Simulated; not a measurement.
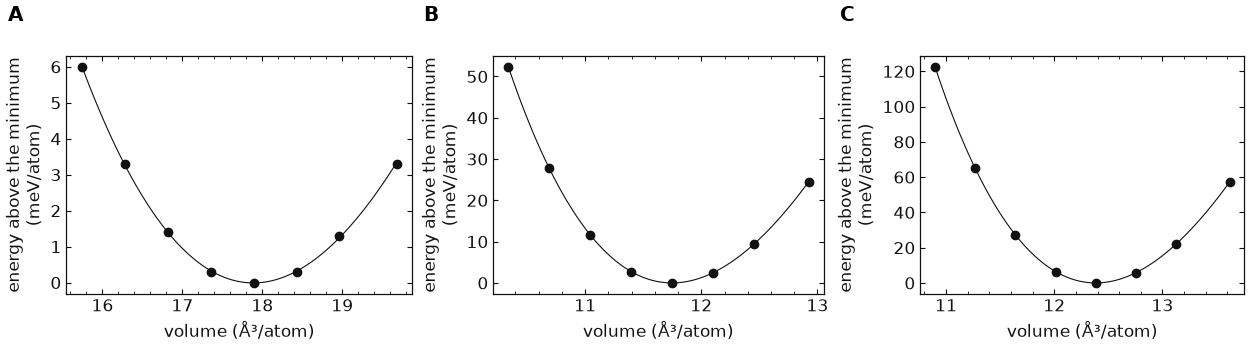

Each panel shows the energy above the minimum against volume for one of these solids: InGa₃N₄, P3m1 (No. 156); NaMgF₃, Pm-3m (No. 221); SiO₂, R-3 (No. 148).

Calculation: third-order Birch-Murnaghan fit to density functional energies at scaled volumes of the given relaxed cell, shape and atoms relaxed at each volume (as far as symmetry leaves them free); energies count from the fitted minimum; plane waves with PAW datasets, Γ-centred k mesh. Level: r2SCAN, no spin polarisation.

> Which panel belongs to which solid?

A is SiO₂ (energy above the minimum from 0.0 meV/atom to 6.0 meV/atom, V0 17.89 Å³/atom, B0 6.62 GPa); B is NaMgF₃ (energy above the minimum from 0.0 meV/atom to 52.4 meV/atom, V0 11.75 Å³/atom, B0 79.1 GPa); C is InGa₃N₄ (energy above the minimum from 0.0 meV/atom to 122.7 meV/atom, V0 12.38 Å³/atom, B0 176 GPa).

For SiO₂, limits of the calculation: xc potential rough in thin density.

Timing: 21 of the runs behind this (inputs of 5 to 18 atoms) took 4.3 s to 2.7 min of wall time each (median 53 s), on 1 to 4 threads of various AMD EPYC, Arm Neoverse and Intel Xeon processors. The hosts were shared with other jobs. The program was a development build.
